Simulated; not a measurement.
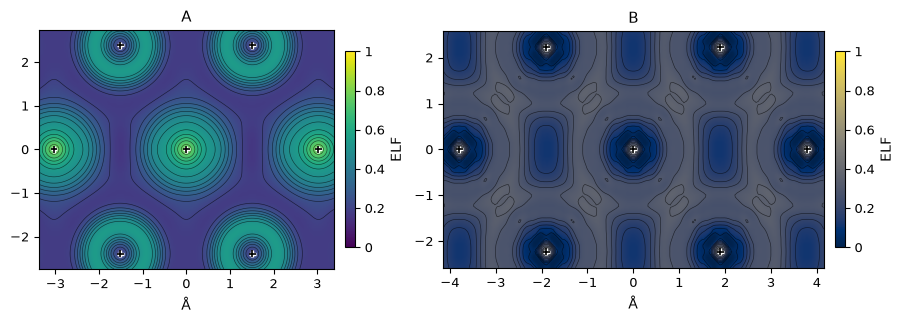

The electron localisation function of 2 systems, each on a plane through atoms (crosses mark nuclei in the plane).

Method: DFT r2SCAN, scalar-relativistic, plane waves, PAW.

System 1: HgPd, the (101̄) plane of the conventional cell. Space group P4/mmm; computed pressure about 4 GPa in this cell.

```
CELL_PARAMETERS angstrom
3.02995 0.00000 0.00000
0.00000 3.02995 0.00000
0.00000 0.00000 3.69200
ATOMIC_POSITIONS crystal
Hg 0.00000 0.00000 0.00000
Pd 0.50000 0.50000 0.50000
```

System 2: Ga, the (010) plane of the conventional cell. Space group Fmmm; changed on purpose from its base cell (strain +0.0875 x Voigt [0, 0, 0, 0, 0, 1], atoms carried along); computed without spin polarisation.

```yaml
crystal:
  lattice:
    - [2.68515, -2.68515, 0.00000]
    - [2.93085, 2.93085, 0.00000]
    - [0.00000, 0.00000, 4.45800]
  atoms:
    - { symbol: Ga, position: [0.00000, 0.00000, 0.00000] }
    - { symbol: Ga, position: [0.50000, 0.00000, 0.50000] }
    - { symbol: Ga, position: [0.50000, 0.50000, 0.00000] }
    - { symbol: Ga, position: [0.00000, 0.50000, 0.50000] }
```

> Match each panel to its system.

Panel A is system 1, HgPd: the plane holds Hg and Pd. Hg–Pd (2.83 Å): the ELF is about 0.20 at the midpoint; no shared electron pair shows on this line. Panel B is system 2, Ga: the plane holds Ga. Ga–Ga (2.93 Å): the ELF is about 0.35 at the midpoint (no shared electron pair shows on this line).

Of two timed runs behind this (r2SCAN single point), the shorter needed 39 s of wall time and the longer 67 s, on one thread of Arm Neoverse V1. Launch command: `dft run input.yaml --threads 1 --pin off --max-ram 2560MiB --backend cpu --events-out ev --progress --plain --runs-dir out`. The hosts were shared, and the program was a development build.
